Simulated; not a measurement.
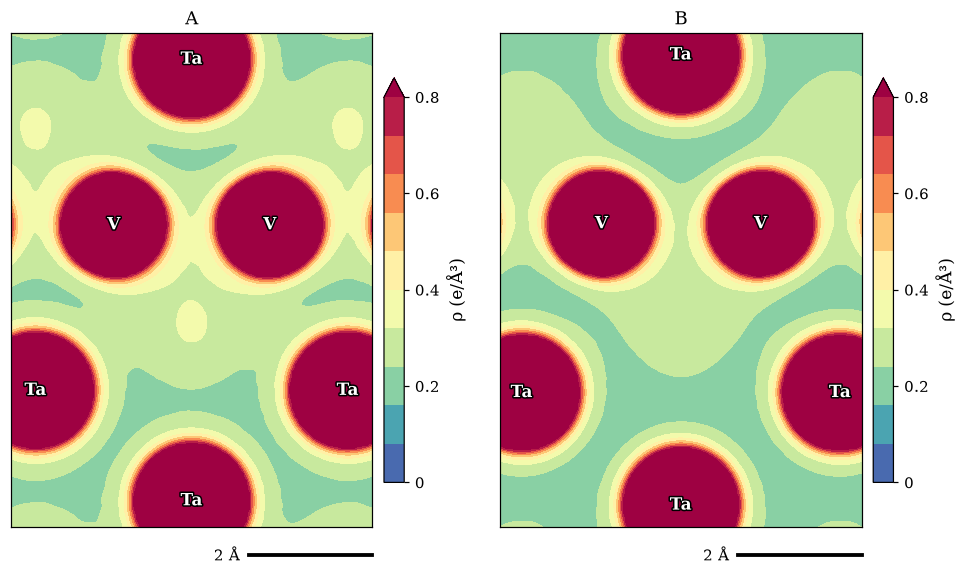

TaV$_{2}$. The valence charge density (pseudo) of two cells that differ in size, on the (11̄0) plane of each (indices in the axes of the calculation cell), at one length scale and on one colour scale; one has 15.3 and the other 16.2 Å³ an atom.

Theory: DFT PBE, scalar-relativistic, plane waves, PAW.

The density is the valence pseudo-density of a PAW calculation; it isn't the true density close to the nuclei.

The larger cell:

```
Ta V
1.0
     0.00000    3.65021    3.65021
     3.65021    0.00000    3.65021
     3.65021    3.65021    0.00000
Ta V
2 4
Direct
  0.50000 0.50000 0.50000
  0.75000 0.75000 0.75000
  0.12500 0.12500 0.12500
  0.62500 0.12500 0.12500
  0.12500 0.12500 0.62500
  0.12500 0.62500 0.12500
```

The smaller cell: a = 5.063 Å, b = 5.063 Å, c = 5.063 Å, α = 60.00°, β = 60.00°, γ = 60.00°.

Q: Which is the denser cell? Describe the effect of the change.

A: Panel A is the smaller cell, by 6 % in volume. From the larger cell to the smaller, Ta–Ta goes from 3.16 to 3.10 Å, and the density at its midpoint from 0.22 to 0.23 e/Å³; Ta–V goes from 3.03 to 2.97 Å, and the density at its midpoint from 0.22 to 0.24 e/Å³; V–V goes from 2.58 to 2.53 Å, and the density at its midpoint from 0.3 to 0.33 e/Å³; the pressure goes from −12 to −2.2 GPa.

Time and hardware: of two timed runs behind this (PBE single point; inputs of 6 atoms), the shorter needed 18 s of wall time and the longer 28 s, on one thread of AMD EPYC 7R13 (Zen 3). Launch command: `dft run input.yaml --threads 1 --pin off --max-ram 2560MiB --backend cpu --events-out ev --progress --plain --runs-dir out`. The hosts were shared with other jobs. The program was a development build.
